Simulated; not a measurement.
The calculation's input:

```
crystal:
  lattice:
    - [1.63215, 0.9423222419, 4.1751333333]
    - [-1.63215, 0.9423222419, 4.1751333333]
    - [0.0, -1.8846444837, 4.1751333333]
  atoms:
    - { symbol: Sn, position: [0.5, 0.5, 0.5] }
    - { symbol: O, position: [0.2414378084, 0.2414378084, 0.2414378084] }
    - { symbol: O, position: [0.7585621916, 0.7585621916, 0.7585621916] }
basis:
  ecutwfc: 520.0
kpoints:
  mp_grid: { grid: [12, 12, 12] }
hamiltonian:
  xc: pbesol
  pseudopotentials: { kind: paw, paw: { folder: soft_1 } }
scf:
  occupations: { method: gaussian, width: 0.05 }
output:
  forces: true
  stress: true
  eigenvalues: true
  write_density: true
  write_potential: true
  elf: true
  volumetric_format: npy
```

Launched as:

```sh
dft run input.yaml --threads 1 --pin off --max-ram 2048MiB --backend cpu --events-out ev --progress --plain --runs-dir out
```

Below, planes, directions and counts refer to the conventional cell (a = 3.26 Å, b = 3.26 Å, c = 12.53 Å, α = 90.00°, β = 90.00°, γ = 120.00°).

Space group R-3m; a structure from a database of computed crystals, not necessarily the ambient phase; not relaxed (largest force 0.3 eV/Å); PAW files of the earlier set (soft_1).

The calculation used DFT PBEsol, scalar-relativistic, plane waves, PAW.

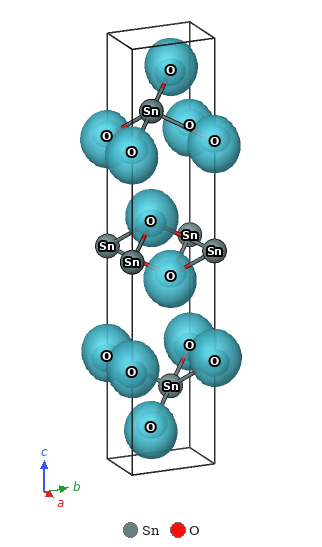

SnO2. Isosurface of the ELF at 0.75 (cyan), seen slightly off an axis. Only the valence region is drawn (cores and ρ < 0.01 e/Å³ removed). Sticks mark near contacts.

### Where are the electrons localised?

The ELF exceeds this value in six regions wrapped around O (the valence shell of each), counted in one cell of 9 atoms. Regions shared between cells count once. Along the contacts the grid gives the following. Sn–O (2.10 Å): the ELF peaks at about 0.80 in the valence shell of O, 0.6 Å from its nucleus, and is about 0.30 at the midpoint: no localised pair shows between them.

### Does the calculation give a band gap?

It is gapped, with a Kohn–Sham gap of 1.4 eV on the k-point mesh, an upper bound to the gap of this method.

Cost: the PBEsol single point behind this (3 atoms in its input) took 24 s of wall time on one thread of Arm Neoverse N1, with a peak memory of 0.41 GiB. The host was shared with other jobs. The program was a development build.
